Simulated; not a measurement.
Band-structure calculation of InSb

The run: band-structure calculation of InSb (F-43m, 2 atoms in the cell). Method and program: DFT PBEsol, scalar-relativistic, plane waves, PAW, no spin polarisation.

The structure derives from an entry of the Crystallography Open Database. Figures and captions count atoms from 1; the log counts them from 0 in places.

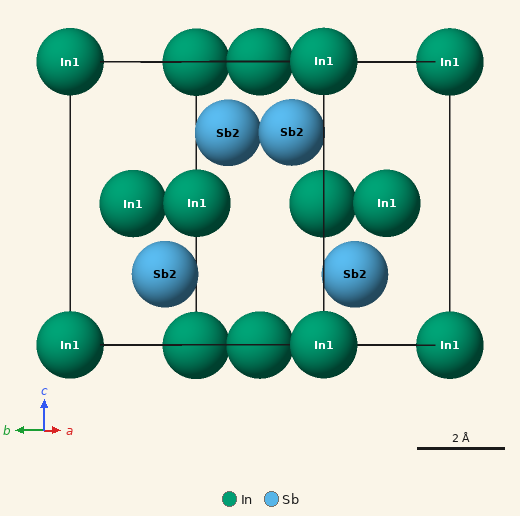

Figure 1. The structure as given in the input (spheres-only view of the cell 4 times as large as that of the calculation, set on its symmetry axes, seen at an oblique angle; atoms are numbered from 1 in the order of the input). An atom can appear more than once, as a periodic image.

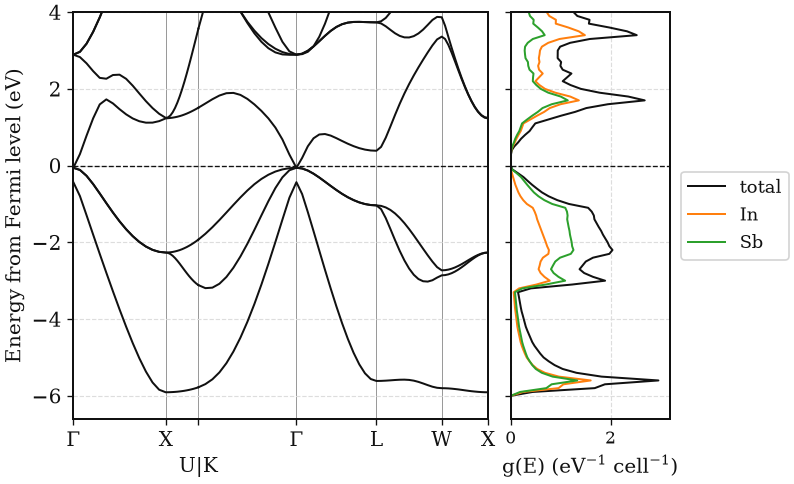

Figure 2. Band structure along Γ–X–U|K–Γ–L–W–X and density of states (projected on Löwdin-orthogonalised atomic shells), with energies from the Fermi level. Few states lie at the Fermi level: a semimetal, or a gap closed by the functional.

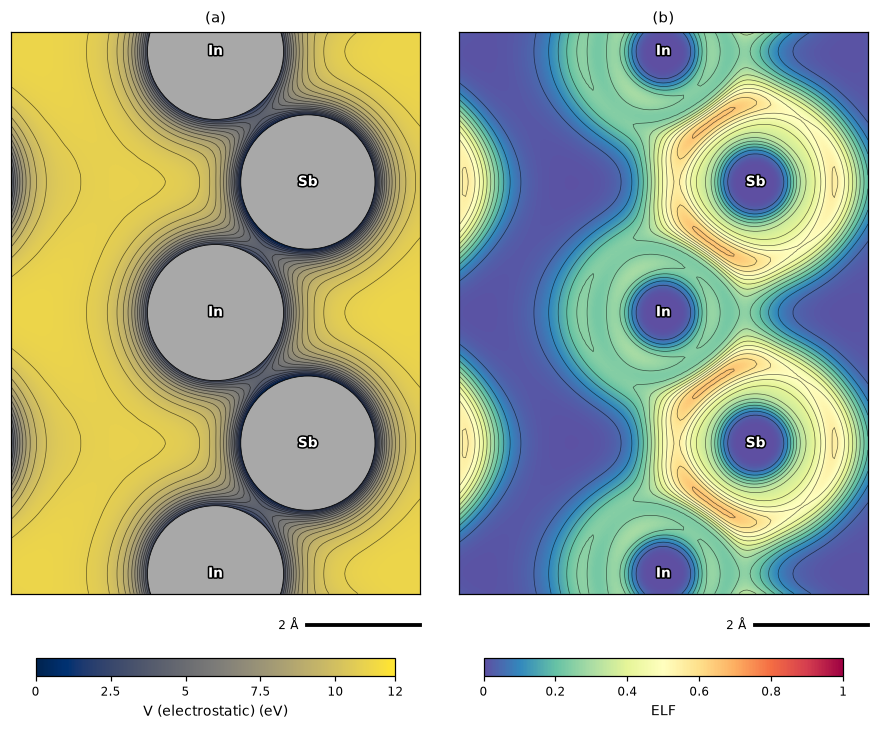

Figure 3. (a) electrostatic potential (local pseudopotential plus Hartree) felt by an electron; (b) ELF on the (101) plane of the conventional cell. Grey discs, where drawn, cover atomic cores. The section cuts through In and Sb sites. In–Sb (2.82 Å): the ELF peaks at about 0.65 between the atoms. Outside the cores the potential energy rises away from the atoms and is highest about 2.8 Å from the nearest atoms; outside the discs it spans about 10 eV, and its zero is arbitrary. The fields are those of the smooth PAW valence density.

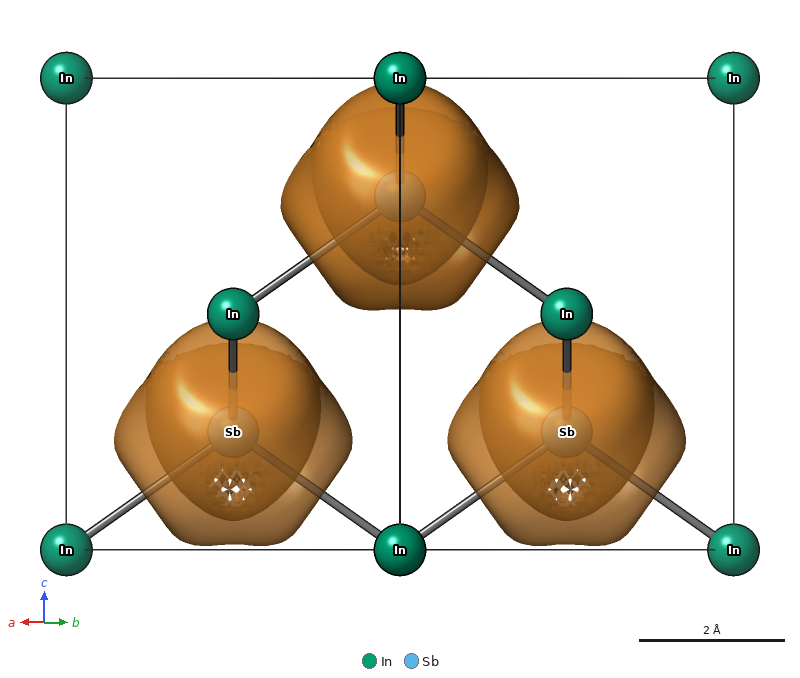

Figure 4. Isosurface of the ELF at 0.5 (orange), seen along [110]. Core shells and regions of very low density are left out. Sticks mark near contacts. The outline is the cell set on symmetry axes. Values along some short contacts: In–Sb (2.82 Å): the ELF peaks at about 0.65 between the atoms.

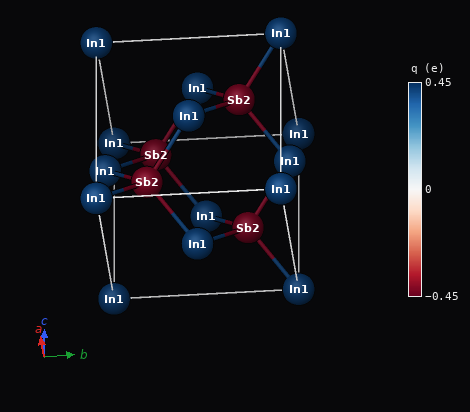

Figure 5. Bader charges, as the colour of each atom (ball-and-stick view of the cell 4 times as large as that of the calculation, set on its symmetry axes, seen at an oblique angle; atoms are numbered from 1 in the order of the input). By element: In +0.42 and Sb −0.42 e.

These pictures come from the run below.

## The input
```yaml
crystal:
  lattice:
    - [0.0, 3.2599290578, 3.2599290578]
    - [3.2599290578, 0.0, 3.2599290578]
    - [3.2599290578, 3.2599290578, 0.0]
  atoms:
    - { symbol: In, position: [0.0, 0.0, 0.0] }
    - { symbol: Sb, position: [0.25, 0.25, 0.25] }
basis:
  ecutwfc: 420
kpoints:
  mp_grid: { grid: [12, 12, 12] }
  band_path:
    path:
      - [[0.0, 0.0, 0.0], [-0.5, -0.5, 0.0], [-0.375, -0.375, 0.25]]
      - [[-0.375, 0.0, 0.375], [0.0, 0.0, 0.0], [0.0, 0.0, 0.5], [-0.5, -0.25, 0.25], [-0.5, -0.5, 0.0]]
    npoints: 14
hamiltonian:
  xc: pbesol
scf:
  occupations: { method: gaussian, width: 0.1 }
  n_extra_bands: 6
output:
  forces: true
  stress: true
  eigenvalues: true
  populations: true
  dos: { projected: true, de: 0.02, nscf_kmesh: { grid: [18, 18, 18] } }
  bader: true
  write_density: true
  write_potential: true
  elf: true
  volumetric_format: npy
```

Launched with:
```bash
dft run input.yaml --threads 1 --pin off --max-ram 2560MiB --backend cpu --events-out ev --progress --plain --runs-dir out
```

## What the program printed
```
scf.n_extra_bands = 6 over 14 filled bands (N_el = 28.0): the run solves 20 bands
Engine: dft, x86_64-unknown-linux-gnu
Pseudopotentials: kind: paw
Pseudopotential: In, paw, valence charge 13, recommended cutoff 420 eV (normal), In.paw
Pseudopotential: Sb, paw, valence charge 15, recommended cutoff 420 eV (normal), Sb.paw
Functional definition: PBEsol
  exchange = pbesol_x
  correlation = pbesol_c
Crystal: 2 atoms, lattice volume = 69.287 Å³
Basis set: ecut = 420 eV, 1363 PW (Γ), exchange–correlation on 64×64×64 points (8 copies of the dense FFT grid, shifted against one another)
Bands: 20, of which v1, the nominal top of the filled ones, is band 14 counted from 1 (13 counted from 0)
Symmetry: 24 space group operations
Space group: F-43m (ITA 216), of the structure as read, at distance tolerance 4.1e-5 Å
k-points: 72 of 1728 (time reversal used)
Non-local potential: In, projectors of the file, l = 0: 2, l = 1: 2, l = 2: 2, l = 3: 2
Non-local potential: Sb, projectors of the file, l = 0: 2, l = 1: 2, l = 2: 2, l = 3: 2
PAW form: soft (Blöchl's): semilocal exchange-correlation on the pseudo side does not see the compensation charge
PAW frozen core: In, regenerated for the run's functional, and the local potential with it (the file was generated under x = pbe(κ = 0.804, μ = 0.2195149727645171), c = pbe(β = 0.06672455060314922))
PAW frozen core: Sb, regenerated for the run's functional, and the local potential with it (the file was generated under x = pbe(κ = 0.804, μ = 0.2195149727645171), c = pbe(β = 0.06672455060314922))
PAW one-centre angular grid: In, 590 points (default); XC on 64 Gauss nodes
PAW one-centre angular grid: Sb, 590 points (default); XC on 64 Gauss nodes
Initial density: superposition of atomic densities (neutral atoms: chi_scale 0, normalization atom), corrected by the library's trained network
Initial wavefunctions: pseudopotential atomic-orbital guess
Functional: x = pbesol(κ = 0.804, μ = 0.12345679012345678), c = pbesol(β = 0.046)
SCF iter   1: F=—  HF=-11933.655541 eV  |F-HF|=—  |Δ(HF+E_count)|=         —  Δρ=3.43e-3  dr2=1.32e-2  ethr=1.77e-3  ⟨swp⟩=6.4  Hψ=7748  notcnv=0
preconditioner: auto → none  [insulator: Δε(μ)=0.416 eV  Ē_g=15.232 eV  σ=0.100 eV  W_gap=0.78  n_scr=14 (ndim 8)  ℏωp=18.9 eV  f_vac=0.116  D(μ)=0.03/eV (n_scr^D=0)  ε∞_Penn≈2.5]
SCF iter   2: F=—  HF=-11933.649727 eV  |F-HF|=—  |Δ(HF+E_count)|=   5.81e-3  Δρ=1.35e-3  dr2=1.04e-3  ethr=4.71e-5  ⟨swp⟩=2.8  Hψ=2934  notcnv=0  defer=12
SCF iter   3: F=—  HF=-11933.649833 eV  |F-HF|=—  |Δ(HF+E_count)|=   1.05e-4  Δρ=4.63e-4  dr2=1.61e-4  ethr=3.71e-6  ⟨swp⟩=2.0  Hψ=1971  notcnv=0  defer=12
SCF iter   4: F=—  HF=-11933.649867 eV  |F-HF|=—  |Δ(HF+E_count)|=   3.47e-5  Δρ=1.86e-4  dr2=1.70e-5  ethr=5.74e-7  ⟨swp⟩=2.0  Hψ=1963  notcnv=0  defer=12
SCF iter   5: F=—  HF=-11933.649894 eV  |F-HF|=—  |Δ(HF+E_count)|=   2.70e-5  Δρ=2.83e-5  dr2=3.82e-7  ethr=6.08e-8  ⟨swp⟩=3.0  Hψ=1971  notcnv=0  defer=12
SCF iter   6: F=-11933.649894 eV  HF=-11933.649894 eV  |F-HF|=1.02e-8  |Δ(HF+E_count)|=   8.84e-8  Δρ=3.41e-6  dr2=7.63e-9  ethr=3.57e-10  ⟨swp⟩=13.7  Hψ=11805  notcnv=0
SCF 1 converged in 6 iterations: F = -11933.649894 eV  dr2 = 7.63e-9
  greatest PAW one-centre occupation: 0.996 electrons in one spin orbital (limit 2), on the Sb atom at site 1 (counted from 0), in its partial waves of l = 2
NSCF: frozen V_eff on 86 k-points
NSCF: frozen V_eff on 195 k-points
SCF converged after 6 iterations
Free energy (F): -11933.649894 eV
Harris-Foulkes:  -11933.649894 eV  (|F-HF|=1.02e-8)
Internal energy: -11933.649747 eV  (E = F + TS)
E sigma→0 (E₀):  -11933.649820 eV
Entropy (-TS):   -0.000148 eV (-0.074 meV/atom)
Fermi energy:    7.054774 eV
--- Per-component energies (eV) ---
  E_band       = -269.355990
  E_kinetic    = 450.971051
  E_local      = -3226.953592  (includes V_loc(G=0)·N_el)
  E_nonlocal   = 732.987942
  E_hartree    = 1384.315706
  E_xc         = -350.590856
  E_vxc        = -196.072013  (∫ρ·V_xc dr)
  E_paw        = -8584.743896  (= ΣΔE_a)
  E_vpaw       = -798.917748  (= ΣTr[D̂ρ^β])
  E_aug_tail   = 0.000024  (compensation charges beyond the density's cutoff)
  E_ewald      = -2340.203884
  E_core_change = 0.567760  (= ΣΔE_core)
  E_smearing   = -0.000148  (= −TS)
  E_closure    = -0.000000  (closes the sum)
  Σ components = -11933.649894   (vs F -11933.649894, Δ=0.00e0)
--- Forces (eV/Å), atoms counted from 1 ---
  atom   1  In     0.00000000    -0.00000000     0.00000000
  atom   2  Sb    -0.00000000     0.00000000     0.00000000
  max |Σ_I F_I| component: 2.78e-17 eV/Å
--- Stress (GPa, compression-positive) ---
       -0.019302       0.000000       0.000000
        0.000000      -0.019302       0.000000
        0.000000       0.000000      -0.019302
  P = ⅓ Tr σ = -0.0193 GPa (-0.193 kbar)
--- Band table (eV; the first three rows and the last of 72) ---
  k-point 0: bands = ["-21.4953", "-21.4953", "-21.4953", "-21.4793", "-21.4793", "-7.5027", "-7.5027", "-7.5027", "-7.4212", "-7.4212", "-3.6351", "6.6223", "6.9983", "6.9983", "6.9983", "9.9456", "9.9456", "9.9456", "12.5580", "15.3631"]
  k-point 1: bands = ["-21.4953", "-21.4953", "-21.4953", "-21.4793", "-21.4793", "-7.5059", "-7.5013", "-7.5013", "-7.4214", "-7.4214", "-3.5732", "5.6789", "6.9010", "6.9010", "7.6405", "10.0574", "10.0820", "10.0820", "12.9484", "14.7705"]
  k-point 2: bands = ["-21.4953", "-21.4951", "-21.4951", "-21.4792", "-21.4792", "-7.5145", "-7.4974", "-7.4974", "-7.4217", "-7.4217", "-3.3924", "4.5057", "6.6725", "6.6725", "7.8814", "10.3907", "10.3907", "10.6306", "13.6868", "14.3247"]
  k-point 71: bands = ["-21.4950", "-21.4950", "-21.4933", "-21.4792", "-21.4781", "-7.5691", "-7.4733", "-7.4629", "-7.4302", "-7.4204", "-1.6938", "1.2533", "4.1947", "4.3249", "10.4159", "10.9216", "11.1459", "11.8803", "15.8601", "16.8415"]
--- Löwdin populations: 2 sites ---
  site symbol       q [e]
     0     In     13.0505
     1     Sb     14.9112
  spilling = 0.001369 (of n_electrons = 28.000000)
--- Bader charges: 2 sites ---
  site symbol  charge [e]  shift [e]
     0     In      0.4242     0.0002
     1     Sb     -0.4242     0.0002
  estimated error of the sums over rays = 3.1e-4 e
```

## File bader_charges.tsv
```
# site	symbol	x_ang	y_ang	z_ang	partial_charge_e	electrons	volume_ang3	relative_density_drop	shared_charge_e	partial_wave_shift_e
# quadrature_error_electrons = 3.1e-4
0	In	0.0000	0.0000	0.0000	0.42417	48.57583	28.54	-	0.42417	0.00025
1	Sb	1.6300	1.6300	1.6300	-0.42417	51.42417	40.75	-	-0.42417	0.00025
```

## Summary

- outcome: converged
- space group (tolerance 0.01 Å): F-43m (216)
- electrons treated: 28
- free energy: −11933.6499 eV
- Fermi energy: 7.055 eV
- gap on the k-point mesh: none (metallic)
- pressure: −0.02 GPa
- largest force (length of the vector): under 0.001 eV/Å
- hardware: 1 thread of Intel Xeon @ 2.50GHz (Skylake/Cascade Lake), 189 GiB of memory available, shared host
- wall time: 78 s
- peak memory: 0.47 GiB
